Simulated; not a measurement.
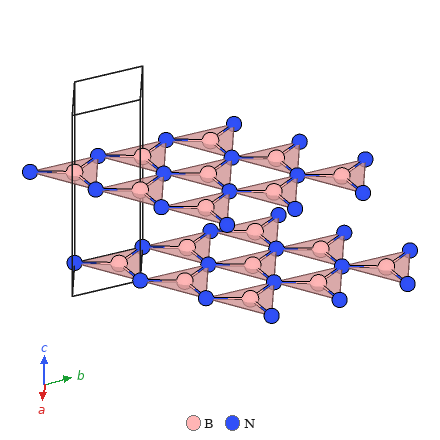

Polyhedra are drawn about B (bonds: B–N below 1.6 Å); other atoms are plain spheres.

BN (space group P-6m2, No. 187): coordinates from a relaxation with DFT, r2SCAN+rVV10, plane waves, PAW.

**What figure surrounds each B atom, and what does it share with the other drawn polyhedra?**

B(1b): BN3 triangle, sharing corners with six neighbours; B(1c): BN3 triangle, sharing corners with six neighbours.

**What is the connectivity of the polyhedra: isolated, groups, chains, layers or framework?**

They form layers of corner-sharing triangles parallel to (001).

**How far apart are the centres of linked polyhedra?**

Centre to centre across a shared corner: 2.50 Å.

Time and hardware: the r2SCAN+rVV10 relaxation behind this (4 atoms in its input) took 24 s (wall time) on 2 threads (processor not recorded). The program was a development build.
